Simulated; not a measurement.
**Run report: Cu, single-point calculation**

Cu (1 atom in the cell), computed with DFT PBEsol, scalar-relativistic, plane waves, PAW, no spin polarisation.

The structure derives from an entry of the Crystallography Open Database. It belongs to a series of runs on one base structure; here: strain -0.030 along x and y, -0.030 along z, atoms carried along. Figures and captions count atoms from 1; the log counts them from 0 in places.

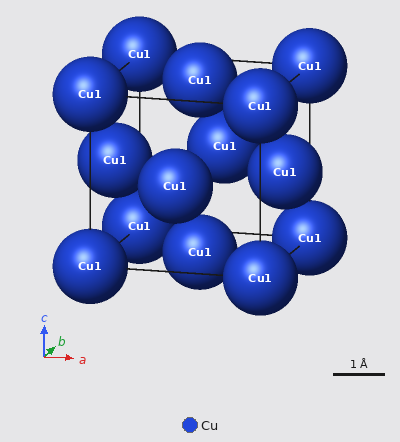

Fig. 1: The structure as given in the input (spheres-only view of the cell 4 times as large as that of the calculation, set on its symmetry axes, seen slightly off an axis; atoms are numbered from 1 in the order of the input). An atom can appear more than once, as a periodic image.

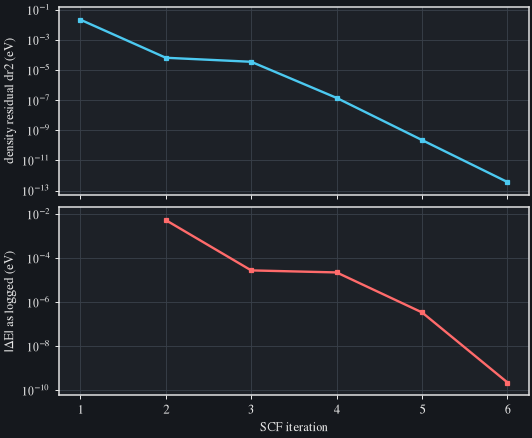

Fig. 2: Convergence of the self-consistent field: density residual dr2 and size of the energy change against the SCF iteration. The residual falls at every step.

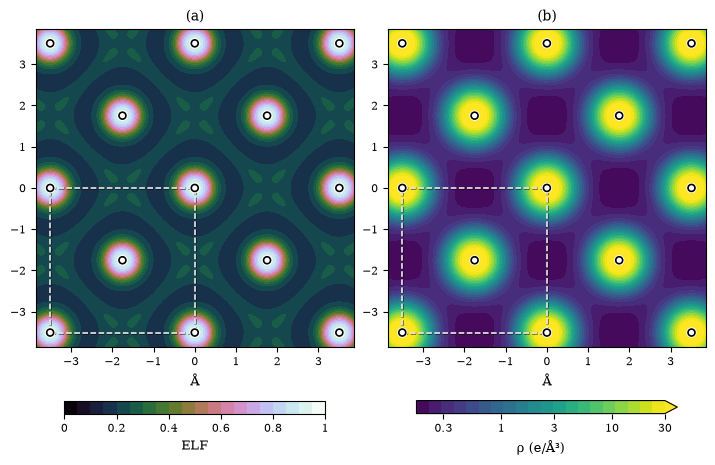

Fig. 3: (a) electron localisation function; (b) valence electron density on the (010) plane of the conventional cell. Circles mark the nuclei in the plane (Cu). Atoms in the plane: Cu. Cu–Cu (2.48 Å): the density is about 0.31 e/Å³ at the midpoint; the ELF is about 0.20 at the midpoint; no localised pair between them. Away from the nuclei the density in this plane falls to 0.17 e/Å³ at its lowest. The strong features right at Cu lie inside the PAW spheres (semicore, d or f shells) and say nothing about bonding. The fields are those of the smooth PAW valence density.

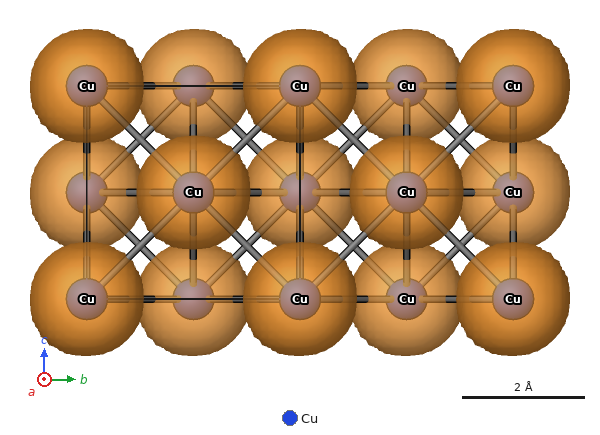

Fig. 4: Isosurface of the valence charge density (pseudo) at 0.5 e/Å³ (orange), seen along the a axis. Sticks mark near contacts. The outline is the cell set on symmetry axes. At this value the density breaks into separate islands; it holds about 90 % of the electrons treated as valence (semicore included). It is pinched off along the Cu–Cu (2.48 Å) contacts. On the grid the lowest density along these lines, outside the cores, is 0.31 e/Å³ (Cu–Cu, 2.48 Å).

The input that produced these results follows, with the program's output.

Input file
```yaml
crystal:
  lattice:
    - [0.0, 1.753275, 1.753275]
    - [1.753275, 0.0, 1.753275]
    - [1.753275, 1.753275, 0.0]
  atoms:
    - { symbol: Cu, position: [0.0, 0.0, 0.0] }
basis:
  ecutwfc: 420
kpoints:
  mp_grid: { grid: [22, 22, 22] }
hamiltonian:
  xc: pbesol
scf:
  occupations: { method: gaussian, width: 0.15 }
output:
  forces: true
  stress: true
  eigenvalues: true
  write_density: true
  write_potential: true
  elf: true
  volumetric_format: npy
```

Command:
```bash
dft run input.yaml --threads 1 --pin off --max-ram 2560MiB --backend cpu --events-out ev --progress --plain --runs-dir out
```

What the program printed
```
Engine: dft, aarch64-unknown-linux-gnu
Pseudopotentials: kind: paw
Pseudopotential: Cu, paw, valence charge 19, recommended cutoff 420 eV (normal), Cu.paw
Functional definition: PBEsol
  exchange = pbesol_x
  correlation = pbesol_c
Crystal: 1 atoms, lattice volume = 10.779 Å³
Basis set: ecut = 420 eV, 181 PW (Γ), exchange–correlation on 36×36×36 points (8 copies of the dense FFT grid, shifted against one another)
Bands: 14, of which v1, the nominal top of the filled ones, is band 10 counted from 1 (9 counted from 0)
Symmetry: 48 space group operations
Space group: Fm-3m (ITA 225), of the structure as read, at distance tolerance 2.2e-5 Å
k-points: 328 of 10648
Non-local potential: Cu, projectors of the file, l = 0: 3, l = 1: 2, l = 2: 3, l = 3: 1
PAW form: soft (Blöchl's): semilocal exchange-correlation on the pseudo side does not see the compensation charge
PAW frozen core: Cu, regenerated for the run's functional, and the local potential with it (the file was generated under x = pbe(κ = 0.804, μ = 0.2195149727645171), c = pbe(β = 0.06672455060314922))
PAW one-centre angular grid: Cu, 590 points (default); XC on 64 Gauss nodes
Initial density: superposition of atomic densities (neutral atoms: chi_scale 0, normalization atom), corrected by the library's trained network
Initial wavefunctions: pseudopotential atomic-orbital guess
Functional: x = pbesol(κ = 0.804, μ = 0.12345679012345678), c = pbesol(β = 0.046)
SCF iter   1: F=—  HF=-6588.766101 eV  |F-HF|=—  |Δ(HF+E_count)|=         —  Δρ=2.01e-2  dr2=2.18e-2  ethr=1.77e-3  ⟨swp⟩=5.0  Hψ=22987  notcnv=0
preconditioner: auto → none  [metal: Δε(μ)=0.060 eV  Ē_g=18.036 eV  σ=0.150 eV  W_gap=0.22  n_scr=0 (ndim 8)  ℏωp=37.5 eV  f_vac=0.000  D(μ)=0.27/eV (n_scr^D=0)]
SCF iter   2: F=—  HF=-6588.760756 eV  |F-HF|=—  |Δ(HF+E_count)|=   5.34e-3  Δρ=1.08e-3  dr2=6.48e-5  ethr=1.15e-4  ⟨swp⟩=2.8  Hψ=9270  notcnv=0  defer=44
SCF iter   3: F=—  HF=-6588.760728 eV  |F-HF|=—  |Δ(HF+E_count)|=   2.78e-5  Δρ=9.52e-4  dr2=3.50e-5  ethr=3.41e-7  ⟨swp⟩=2.0  Hψ=7584  notcnv=0  defer=44
SCF iter   4: F=—  HF=-6588.760751 eV  |F-HF|=—  |Δ(HF+E_count)|=   2.25e-5  Δρ=6.15e-5  dr2=1.40e-7  ethr=1.84e-7  ⟨swp⟩=1.0  Hψ=4475  notcnv=0  defer=44
iter 5 did not close the SCF: its close was put off for the readings that it lacked (scf_convergence_deferred on its scf_iter line)
SCF iter   5: F=-6588.760751 eV  HF=-6588.760751 eV  |F-HF|=1.01e-10  |Δ(HF+E_count)|=   3.43e-7  Δρ=2.30e-6  dr2=2.23e-10  ethr=7.35e-10  ⟨swp⟩=2.1  Hψ=5569  notcnv=0  defer=44
SCF iter   6: F=-6588.760751 eV  HF=-6588.760751 eV  |F-HF|=2.73e-12  |Δ(HF+E_count)|=  2.26e-10  Δρ=1.04e-7  dr2=3.64e-13  ethr=1.17e-12  ⟨swp⟩=5.1  Hψ=23147  notcnv=0
SCF 1 converged in 6 iterations: F = -6588.760751 eV  dr2 = 3.64e-13
  greatest PAW one-centre occupation: 1.000 electrons in one spin orbital (limit 2), on the Cu atom at site 0 (counted from 0), in its partial waves of l = 0
SCF converged after 6 iterations
Free energy (F): -6588.760751 eV
Harris-Foulkes:  -6588.760751 eV  (|F-HF|=2.73e-12)
Internal energy: -6588.757938 eV  (E = F + TS)
E sigma→0 (E₀):  -6588.759344 eV
Entropy (-TS):   -0.002812 eV (-2.812 meV/atom)
Fermi energy:    18.661361 eV
--- Per-component energies (eV) ---
  E_band       = -327.044862
  E_kinetic    = 301.391487
  E_local      = -3879.724667  (includes V_loc(G=0)·N_el)
  E_nonlocal   = 390.621072
  E_hartree    = 1712.293817
  E_xc         = -89.897773
  E_vxc        = -116.550826  (∫ρ·V_xc dr)
  E_paw        = -1625.242501  (= ΣΔE_a)
  E_vpaw       = -447.369842  (= ΣTr[D̂ρ^β])
  E_aug_tail   = 0.000296  (compensation charges beyond the density's cutoff)
  E_ewald      = -3398.405873
  E_core_change = 0.206202  (= ΣΔE_core)
  E_smearing   = -0.002812  (= −TS)
  E_closure    = 0.000000  (closes the sum)
  Σ components = -6588.760751   (vs F -6588.760751, Δ=0.00e0)
--- Forces (eV/Å), atoms counted from 1 ---
  atom   1  Cu    -0.00000000     0.00000000     0.00000000
  max |Σ_I F_I| component: 9.86e-32 eV/Å
--- Stress (GPa, compression-positive) ---
        9.235222       0.000000       0.000000
        0.000000       9.235222      -0.000000
       -0.000000       0.000000       9.235222
  P = ⅓ Tr σ = 9.2352 GPa (92.352 kbar)
--- Band table (eV; the first three rows and the last of 328) ---
  k-point 0: bands = ["-93.8420", "-51.2787", "-51.2787", "-51.2787", "8.4705", "15.3434", "15.3434", "15.3434", "16.3155", "16.3155", "41.9624", "45.1632", "45.1632", "45.1632"]
  k-point 1: bands = ["-93.8416", "-51.2819", "-51.2792", "-51.2792", "8.5512", "15.3241", "15.3603", "15.3603", "16.3085", "16.3085", "41.6261", "43.9591", "44.8998", "44.8998"]
  k-point 2: bands = ["-93.8404", "-51.2912", "-51.2806", "-51.2806", "8.7913", "15.2696", "15.4066", "15.4066", "16.2916", "16.2916", "40.0905", "43.0141", "44.3624", "44.3624"]
  k-point 327: bands = ["-93.8135", "-51.3883", "-51.3757", "-51.3386", "13.9959", "14.5499", "14.9294", "16.2787", "17.1435", "24.4872", "25.8486", "27.3163", "28.3468", "46.7849"]
```

Summary

```csv
quantity,value
outcome,converged
space group (tolerance 0.01 Å),Fm-3m (225)
electrons treated,19
free energy,−6588.7608 eV
Fermi energy,18.661 eV
gap on the k-point mesh,none (metallic)
pressure,9.24 GPa
largest force (length of the vector),under 0.001 eV/Å
hardware,"1 thread of Arm Neoverse V1, 24 GiB of memory available, shared host"
wall time,4.1 s
peak memory,0.3 GiB
```

Remarks

The cell is under a pressure of 9.2 GPa at this level, so it is not at its volume of zero pressure.
